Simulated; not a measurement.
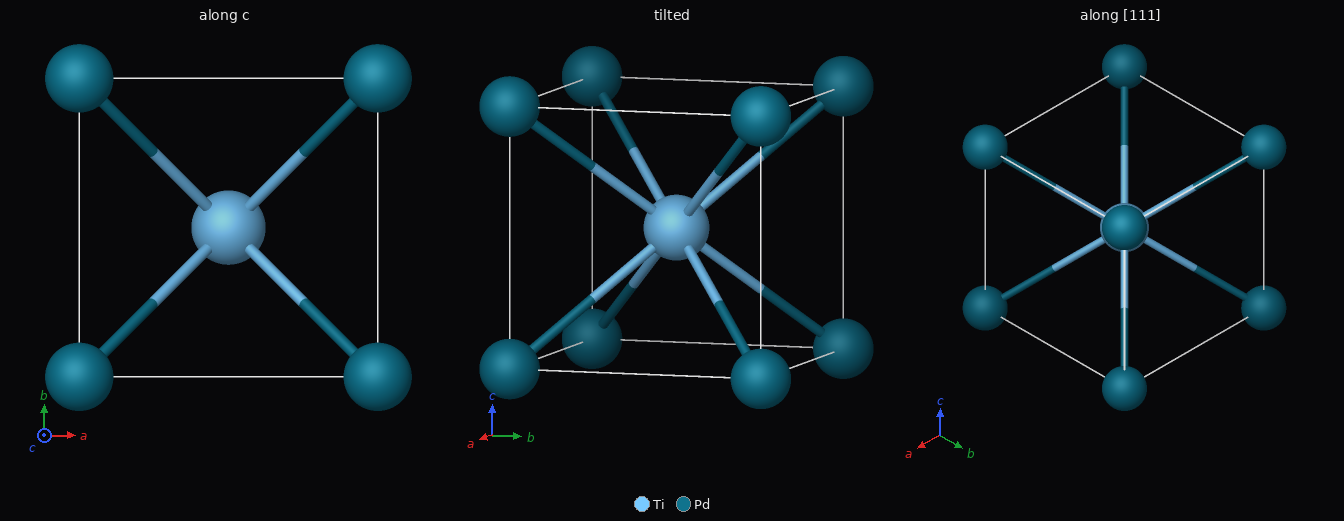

Structure drawing (ball-and-stick), viewed along the c axis, slightly off an axis and along [111]. The wireframe shows the conventional unit cell.

What is the chemical formula?

TiPd. The cell holds 1 Ti, 1 Pd, counting shared atoms by their share.

Identify the Bravais lattice.

Primitive cubic.

Name the space group.

Pm-3m (No. 221), with Ti on 1b and Pd on 1a.

Which prototype does it follow?

Caesium chloride (CsCl, B2) type.

What lies around Ti?

Each Ti has eight Pd in a cubic arrangement. Some metal-metal contacts may not be counted.

What is the topology of the bonding, in broad terms?

The bonds build a three-dimensional framework.

Its origin is a structure as deposited in the Crystallography Open Database. The cell was then strained or its atoms displaced on purpose. An electronic-structure calculation with the program was run on it.

At this level of theory the cell isn't at rest (stretched, at -16 GPa), so its distances can differ from those at equilibrium, the more so the softer the solid.

The PBE single point behind this (2 atoms in its input) took 2 s (wall time) on one thread (processor not recorded). The program was a development build.
